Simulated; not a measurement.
System: BN (space group R3m).

Method: plane-wave DFT, no spin polarisation; energies at scaled volumes of the given cell, shape and fractions fixed, counted from the fit's minimum, third-order Birch-Murnaghan fit. All runs: no spin polarisation.

- k mesh: 12×12×12
- occupations: Fermi–Dirac
- smearing width: 0.05 eV
- potentials: built-in PAW

Settings that differ: PBEsol: density cutoff 1680 eV, wave cutoff 420 eV; LDA: density cutoff 1680 eV, wave cutoff 420 eV; r2SCAN: density cutoff 2000 eV, wave cutoff 500 eV.

Describe the result: the pressure against volume, with one curve for each functional. The cases: PBEsol; LDA; r2SCAN.

The fitted equilibrium volumes, smallest first, are LDA 8.985, r2SCAN 9.133, PBEsol 9.172 Å³/atom. The fitted bulk moduli, smallest first, are PBEsol 238.5, r2SCAN 245.8, LDA 248.3 GPa. For PBEsol, the pressure falls from 17.37 GPa at volume 8.5960 Å³/atom to −11.94 GPa at 9.6933 Å³/atom, and changes sign near 9.17 Å³/atom. For LDA, the pressure falls from 11.87 GPa at volume 8.5960 Å³/atom to −16.46 GPa at 9.6933 Å³/atom, and changes sign near 8.99 Å³/atom. For r2SCAN, the pressure falls from 16.57 GPa at volume 8.5960 Å³/atom to −13.17 GPa at 9.6933 Å³/atom, and changes sign near 9.13 Å³/atom.

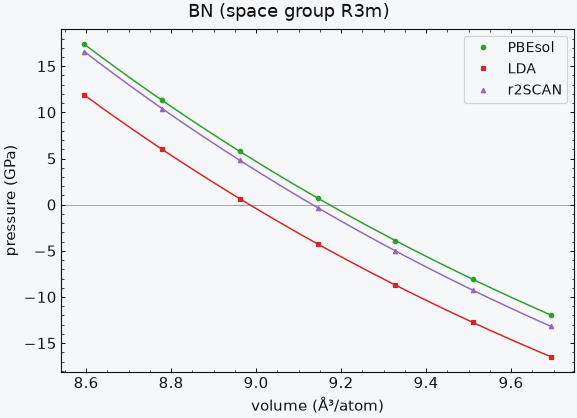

Limits of the calculation: the atomic fractions, and in a volume scan the shape, are frozen while scaling, which makes layered, chain and framework solids too stiff.

Cost: 24 timed runs behind this (inputs of 2 atoms) needed 1.5 to 34 s of wall time each (median 3.8 s), on 1 to 2 threads of Intel Xeon Platinum 8259CL (Skylake/Cascade Lake) or Intel Xeon at 2.3 GHz. Among them: PBEsol single point (7 runs), 1.5 to 2.2 s each on 2 threads; r2SCAN equation of state, 34 s on 2 threads. The times give a sense of scale, and aren't a controlled comparison. The hosts were shared with other jobs. The program was a development build.
